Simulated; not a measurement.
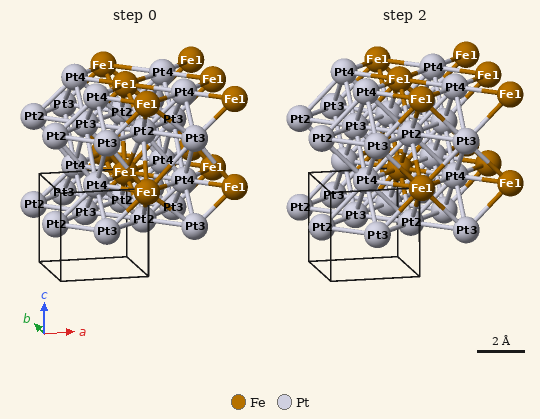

The structure of solid FePt$_{3}$ (set up in P1) before (left) and after (right) a relaxation, at one scale.

A ball-and-stick model of the cell of the calculation, repeated 2 × 2 × 2 with one cell outlined, seen slightly off an axis.

Case: input fault: a relaxation cut at too few steps.

Computed with DFT PBE, scalar-relativistic, plane waves, PAW. Settings: plane-wave cutoff 420 eV; k-point mesh 6 × 6 × 6; occupations gaussian; smearing width 0.1 eV; collinear spin; cell and atoms relaxed; force threshold 0.005 eV/Å; at most 3 steps.

> What changed between the two?

The relaxation stopped without meeting its thresholds, so the last structure isn't shown to be converged. It used up its limit of 3 steps. The largest moves relative to the cell, 0.22 Å, are those of Fe1 and Pt2. Pt2 goes along [−3 −1 −2]. Largest moves by element: Pt 0.22 Å, Fe 0.22 Å. Cell: a 3.864 → 3.912 Å (+1.2 %), b 3.864 → 3.918 Å (+1.4 %), c 3.864 → 3.896 Å (+0.8 %), β 90.0° → 90.3°. Volume +3.5 %. Among the contacts that change: Fe1–Pt3 2.402 → 2.750 Å, Pt3–Pt4 2.420 → 2.760 Å, Pt2–Pt4 2.426 → 2.754 Å, Fe1–Pt3 (another image) 3.066 → 2.759 Å. Within 0.06 Å the space group is P1 at the start and Pm-3m at the end; at a tighter tolerance it can be lower. The energy falls by 383 meV per atom in 2 geometry steps. The largest force component goes from 5.8 to 0.013 eV/Å. Pressure: 25.95 GPa at the start and 1.04 GPa at the end.

Timing: the PBE cell relaxation behind this (4 atoms in its input) lasted 4.1 min of wall time on one thread of Intel Xeon at 2.7 GHz, with a peak memory of 0.67 GiB. The command was `dft run input.yaml --threads 1 --pin off --max-ram 2560MiB --backend cpu --events-out ev --progress --plain --runs-dir out`. The host was shared with other jobs. The program was a development build.
